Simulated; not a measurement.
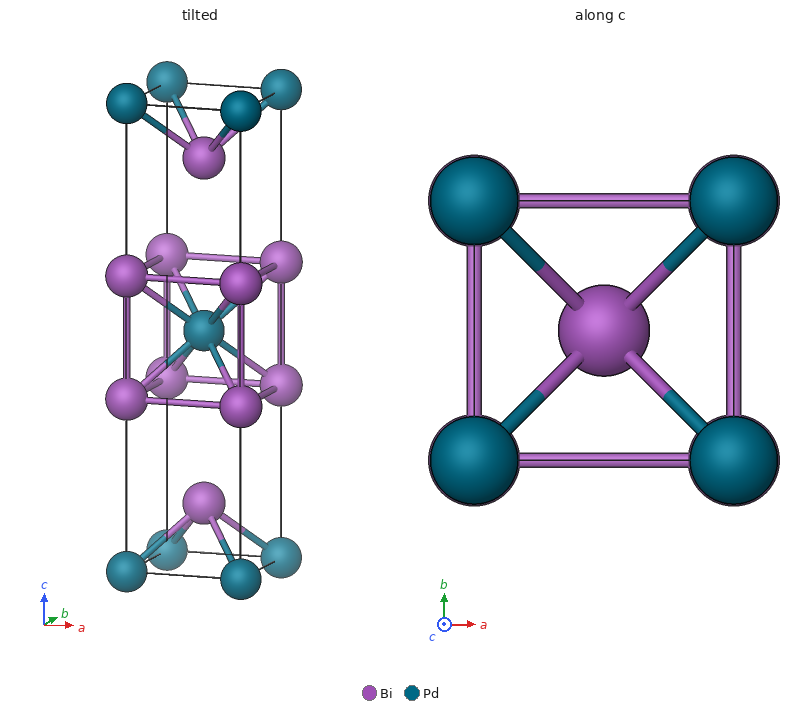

A ball-and-stick rendering, viewed slightly off an axis and along the c axis. One conventional unit cell is framed, with atoms on its boundary repeated. Cell: a = 3.396 Å, b = 3.396 Å, c = 13.374 Å, α = 90.00°, β = 90.00°, γ = 90.00°.

Explain the picture.

- The solid is Bi₂Pd.
- Space group: I4/mmm (No. 139). Lattice: body-centred tetragonal.
- Cell content 4 Bi, 2 Pd; Z = 2.
- By contacts within bonding range, the coordination numbers are Bi 9 and Pd 8.

Origin of the cell: a structure as deposited in the Crystallography Open Database. It was relaxed at fixed volume with DFT r2SCAN, scalar-relativistic, plane waves, PAW.

Timing: the r2SCAN fixed-volume relaxation behind this (3 atoms in its input) took 85 s of wall time on 4 threads of Arm Neoverse V1, with a peak memory of 0.94 GiB. The host was shared, and the program was a development build.
